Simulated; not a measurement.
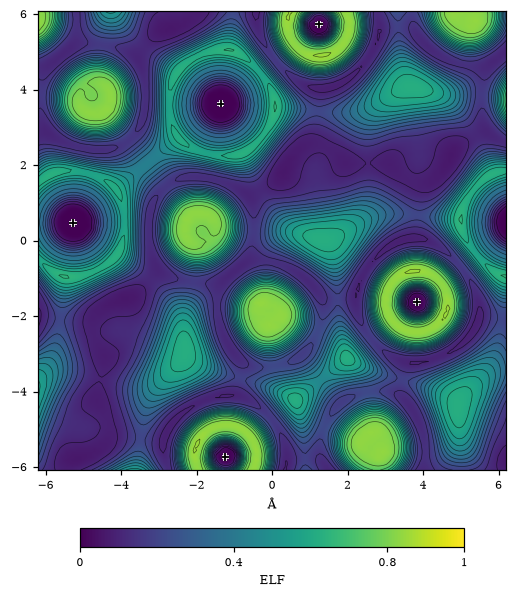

The ELF on a plane through atoms (crosses mark nuclei in the plane).

These are results of DFT PBE, scalar-relativistic, plane waves, PAW, not measurements.

Candidates:
A. PbF2, a = 6.00 Å, b = 6.00 Å, c = 6.00 Å, α = 90.00°, β = 90.00°, γ = 90.00°. Space group Fm-3m; a generated structure, not necessarily the stable one; built by placing these elements on a known structure type.
B. YbMn2Sb2, a = 7.38 Å, b = 8.92 Å, c = 8.92 Å, α = 120.00°, β = 90.00°, γ = 90.00°. Space group P-3m1; no Hubbard U on the f states and no spin–orbit coupling; spin-polarised.
C. La2Sb, a = 10.41 Å, b = 10.41 Å, c = 11.72 Å, α = 116.37°, β = 116.37°, γ = 90.00°. Space group I4/mmm.

Which system is this?

Candidate C: La2Sb on the (11̄0) plane of the calculation cell, which holds La and Sb. La–Sb (3.34 Å): the ELF peaks at about 0.60 in the valence shell of Sb, 1.3 Å from its nucleus, and drops to about 0.15 between the two atoms: no shared electron pair shows on this line.

Wall time of the runs: PBE cell relaxation (3 atoms), 0.44 s; PBE single point (2 runs, 20 to 30 atoms), 10 to 63 s each. They ran on 8 threads of various AMD EPYC and Intel Xeon processors. This isn't a like-for-like benchmark. The hosts were shared, and the program was a development build.
